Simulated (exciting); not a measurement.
# CdO (Monteponite) (Fm-3m) in exciting: equation of state, part 2 of 2

exciting sodium. The steps go on from the part before.

## 5. Equation of state, PBE, 12.97 Å³/atom

input.xml reads:

```xml
<input>
  <title>CdO</title>
  <structure speciespath="./" tshift="false">
    <crystal scale="1">
      <basevect>0.000000000000 4.439911529808 4.439911529808</basevect>
      <basevect>4.439911529808 0.000000000000 4.439911529808</basevect>
      <basevect>4.439911529808 4.439911529808 0.000000000000</basevect>
    </crystal>
    <species speciesfile="Cd.xml" rmt="2.3">
      <atom coord="0.000000000000 0.000000000000 0.000000000000"/>
    </species>
    <species speciesfile="O.xml" rmt="1.45">
      <atom coord="0.500000000000 0.500000000000 0.500000000000"/>
    </species>
  </structure>
  <groundstate do="fromscratch" ngridk="10 10 10" rgkmax="7.5" gmaxvr="14" lmaxapw="10" lmaxmat="10" lmaxvr="8" xctype="GGA_PBE" stype="Fermi Dirac" swidth="0.00183747" nempty="10" ValenceRelativity="iora*" epsengy="1e-05" epspot="1e-05" maxscl="60" outputlevel="normal"/>
</input>
```

Potentials or basis: all-electron LAPW+lo, shipped species files, valence relativity iora*.

Started as:

```bash
> OMP_NUM_THREADS=1 exciting_smp
```

INFO.OUT:

```text
================================================================================
EXCITING SODIUM started
[... 10 lines left out ...]

 Lattice vectors (cartesian) :
      0.0000000000      4.4399115298      4.4399115298
      4.4399115298      0.0000000000      4.4399115298
      4.4399115298      4.4399115298      0.0000000000

 Reciprocal lattice vectors (cartesian) :
     -0.7075800120      0.7075800120      0.7075800120
      0.7075800120     -0.7075800120      0.7075800120
      0.7075800120      0.7075800120     -0.7075800120

 Unit cell volume                           :     175.0463038126
 Brillouin zone volume                      :       1.4170548480

 Species :    1 (Cd)
     parameters loaded from                 :    Cd.xml
     name                                   :    cadmium
     nuclear charge                         :     -48.00000000
     electronic charge                      :      48.00000000
     atomic mass                            :  204912.71750000
     muffin-tin radius                      :       2.30000000
     # of radial points in muffin-tin       :     400

     atomic positions (lattice) :
       1 :   0.00000000  0.00000000  0.00000000

 Species :    2 (O)
     parameters loaded from                 :    O.xml
     name                                   :    oxygen
     nuclear charge                         :      -8.00000000
[... 89 lines left out ...]
     total charge in muffin-tins            :        52.90833968
     total charge                           :        56.00000000

 Estimated fundamental gap                  :         0.04607385
        valence-band maximum at    6      0.5000  0.0000  0.0000
     conduction-band minimum at    1      0.0000  0.0000  0.0000

++++++++++++++++++++++++++++++++++++++++++++++++++++++++++++++++++++++++++++++++
+ SCF iteration number :    2                                                  +
++++++++++++++++++++++++++++++++++++++++++++++++++++++++++++++++++++++++++++++++
 Total energy                               :     -5672.77682915
 _______________________________________________________________
 Fermi energy                               :         0.21683266
 Kinetic energy                             :      5941.82015392
 Coulomb energy                             :    -11451.16938414
 Exchange energy                            :      -160.56969142
 Correlation energy                         :        -2.85790751
[... 238 lines left out ...]
 RMS change in effective potential (target) :  0.659949E-02  ( 0.100000E-04)
 Absolute change in total energy   (target) :  0.256435E-01  ( 0.100000E-04)
 Charge distance                   (target) :  0.116364E-03  ( 0.100000E-04)

++++++++++++++++++++++++++++++++++++++++++++++++++++++++++++++++++++++++++++++++
[... 6 further cycles ...]
+ SCF iteration number :   17                                                  +
++++++++++++++++++++++++++++++++++++++++++++++++++++++++++++++++++++++++++++++++
 Total energy                               :     -5671.28146994
 _______________________________________________________________
 Fermi energy                               :         0.24488290
 Kinetic energy                             :      5942.25622903
 Coulomb energy                             :    -11450.19295001
 Exchange energy                            :      -160.48524061
 Correlation energy                         :        -2.85950834
[... 266 lines left out ...]
 RMS change in effective potential (target) :  0.463315E-08  ( 0.100000E-04)
 Absolute change in total energy   (target) :  0.991698E-06  ( 0.100000E-04)
 Charge distance                   (target) :  0.111530E-08  ( 0.100000E-04)

++++++++++++++++++++++++++++++++++++++++++++++++++++++++++++++++++++++++++++++++
| Convergency criteria checked for the last 2 iterations                       +
| Convergence targets achieved. Performing final SCF iteration                 +
++++++++++++++++++++++++++++++++++++++++++++++++++++++++++++++++++++++++++++++++
 Total energy                               :     -5671.28259424
 _______________________________________________________________
 Fermi energy                               :         0.24488321
 Kinetic energy                             :      5942.25565798
 Coulomb energy                             :    -11450.19347937
 Exchange energy                            :      -160.48526412
 Correlation energy                         :        -2.85950873

 DOS at Fermi energy (states/Ha/cell)       :         1.07026751

 Electron charges :
     core                                   :        32.00000000
     core leakage                           :         0.00119916
     valence                                :        24.00000000
     interstitial                           :         3.44384584
     charge in muffin-tin spheres :
                  atom     1    Cd          :        45.95223408
                  atom     2     O          :         6.60392008
     total charge in muffin-tins            :        52.55615416
     total charge                           :        56.00000000

++++++++++++++++++++++++++++++++++++++++++++++++++++++++++++++++++++++++++++++++
[... 7 lines left out ...]

--------------------------------------------------------------------------------
- CAUTION! Warnings have been written in file WARNING.OUT !                    -
--------------------------------------------------------------------------------
================================================================================
| EXCITING SODIUM stopped                                                      =
================================================================================
```

WARNINGS.OUT:

```text
Inversion symmetry is present. Consider using input%groundstate%solver%type = "inversionsymmetry"
```

Run time: 2.4 min. Hardware: 1 thread of Intel Xeon 6975P-C (Granite Rapids), shared host; peak memory 0.13 GiB.

What came out:

```yaml
Free_energy: -154323.4617 eV
Band_gap_on_the_k_mesh: none (metal or under the smearing width)
All_electrons_inside_the_program's_atomic_spheres: Cd 45.95; O 6.60 (radii Cd 2.3, O 1.45 bohr)
```

## 6. Equation of state, PBE, 13.23 Å³/atom (volume scaled by 1.02)

Changes to input.xml since step 5:

```diff
@@ -4,5 +4,5 @@
     <crystal scale="1">
-      <basevect>0.000000000000 4.439911529808 4.439911529808</basevect>
-      <basevect>4.439911529808 0.000000000000 4.439911529808</basevect>
-      <basevect>4.439911529808 4.439911529808 0.000000000000</basevect>
+      <basevect>0.000000000000 4.469315774321 4.469315774321</basevect>
+      <basevect>4.469315774321 0.000000000000 4.469315774321</basevect>
+      <basevect>4.469315774321 4.469315774321 0.000000000000</basevect>
     </crystal>
```

Potentials or basis: all-electron LAPW+lo, shipped species files, valence relativity iora*.

Started as:

```bash
> OMP_NUM_THREADS=1 exciting_smp
```

Wall time 2.3 min (1 thread of Intel Xeon 6975P-C (Granite Rapids), shared host); peak memory 0.13 GiB.

It converged, with:

* Free energy: -154323.4773 eV
* Band gap on the k mesh: none (metal or under the smearing width)
* All electrons inside the program's atomic spheres: Cd 45.94; O 6.60 (radii Cd 2.3, O 1.45 bohr)

## 7. Equation of state, PBE, 13.49 Å³/atom (volume scaled by 1.04)

Changes to input.xml since step 6:

```diff
@@ -4,5 +4,5 @@
     <crystal scale="1">
-      <basevect>0.000000000000 4.469315774321 4.469315774321</basevect>
-      <basevect>4.469315774321 0.000000000000 4.469315774321</basevect>
-      <basevect>4.469315774321 4.469315774321 0.000000000000</basevect>
+      <basevect>0.000000000000 4.498338118601 4.498338118601</basevect>
+      <basevect>4.498338118601 0.000000000000 4.498338118601</basevect>
+      <basevect>4.498338118601 4.498338118601 0.000000000000</basevect>
     </crystal>
```

Started as:

```bash
> OMP_NUM_THREADS=1 exciting_smp
```

Run time: 2.4 min. Hardware: 1 thread of Intel Xeon 6975P-C (Granite Rapids), shared host; peak memory 0.13 GiB.

It converged, with:

```yaml
Free_energy: -154323.4838 eV
Band_gap_on_the_k_mesh: none (metal or under the smearing width)
All_electrons_inside_the_program's_atomic_spheres: Cd 45.93; O 6.59 (radii Cd 2.3, O 1.45 bohr)
```

## 8. Equation of state, PBE, 13.75 Å³/atom (volume scaled by 1.06)

Changes to input.xml since step 7:

```diff
@@ -4,5 +4,5 @@
     <crystal scale="1">
-      <basevect>0.000000000000 4.498338118601 4.498338118601</basevect>
-      <basevect>4.498338118601 0.000000000000 4.498338118601</basevect>
-      <basevect>4.498338118601 4.498338118601 0.000000000000</basevect>
+      <basevect>0.000000000000 4.526990726249 4.526990726249</basevect>
+      <basevect>4.526990726249 0.000000000000 4.526990726249</basevect>
+      <basevect>4.526990726249 4.526990726249 0.000000000000</basevect>
     </crystal>
```

Started as:

```bash
> OMP_NUM_THREADS=1 exciting_smp
```

It took 1.9 min on 1 thread of Intel Xeon 6975P-C (Granite Rapids), shared host; peak memory 0.13 GiB.

Results (log left out):

```yaml
Free_energy: -154323.4825 eV
Band_gap_on_the_k_mesh: none (metal or under the smearing width)
All_electrons_inside_the_program's_atomic_spheres: Cd 45.91; O 6.58 (radii Cd 2.3, O 1.45 bohr)
```

## 9. Equation of state, PBE

Potentials or basis: all-electron LAPW+lo, shipped species files, valence relativity iora*.

This step only gathers the single runs of the series.

What came out:

- Equilibrium volume: 13.57 Å³/atom
- Bulk modulus: 125 GPa
- Pressure derivative of the bulk modulus: 4.8

Energy against volume, from the lowest point:
```tsv
volume (Å³/atom)	energy (meV/atom)
12.191	66.92
12.451	42.28
12.710	23.87
12.970	11.06
13.229	3.29
13.488	0.00
13.748	0.65
```

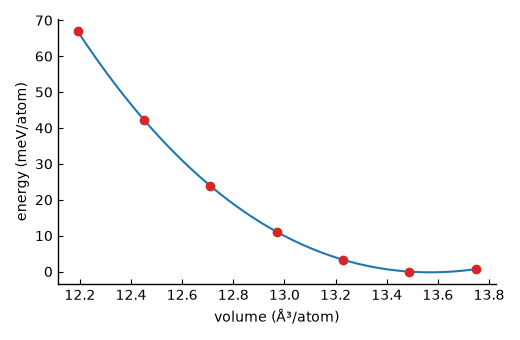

The points and the Birch-Murnaghan fit.

PBE usually gives volumes a little too large and moduli too small. Zero-point motion and thermal expansion aren't in these numbers.
